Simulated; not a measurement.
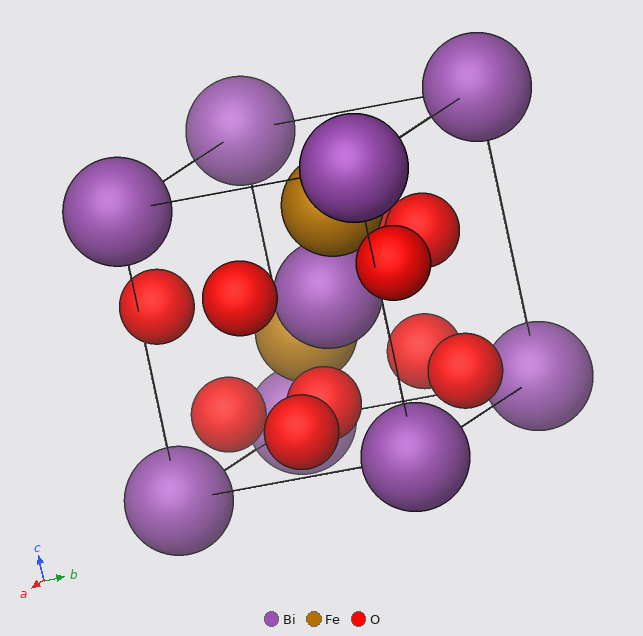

Structure drawing (spheres-only), viewed slightly off an axis. The cell (the run's own, in a reduced setting) is drawn as a box.

```xyz
10
Lattice="5.5373 0.0000 0.0000 2.7686 -4.7954 0.0000 2.7686 -1.5985 -4.5956" Properties=species:S:1:pos:R:3 pbc="T T T"
Bi    0.0000    0.0000    0.0000
Bi    5.5373   -3.1969   -2.2978
Fe    2.7686   -1.5985   -1.5414
Fe    8.3059   -4.7954   -3.8392
O     5.2028   -4.7129   -0.6454
O     7.0174   -2.7286   -0.6454
O     4.3916   -2.1493   -0.6454
O     6.6829   -5.3463   -2.9432
O     3.1031   -3.1145   -2.9432
O     6.8258   -1.1301   -2.9432
```

All computed values are from DFT, PAW plane waves, r2SCAN. Settings: wavefunction cutoff 500 eV, k-points about 0.35 Å⁻¹ apart, Fermi-Dirac smearing of 0.1 eV, collinear spins. The state is antiferromagnetic.

> What are the atomic charges by Bader's partition?

Fe +1.82 e; Bi +1.95 e; O -1.26 e.

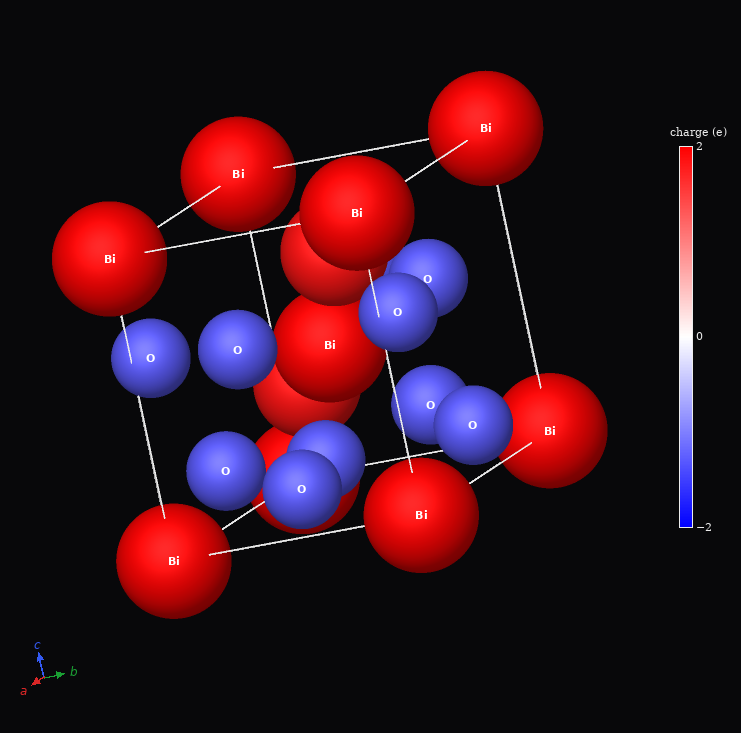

The atoms coloured by those charges.

The picture shows a measured structure from the Crystallography Open Database, scaled to 96.6 % of the listed volume; the geometry isn't optimised. The program was used for an electronic-structure calculation on it.

Cost: the run behind this (10 atoms in its input) took 3.2 min of wall time on 2 threads (processor not recorded). The program was a development build.
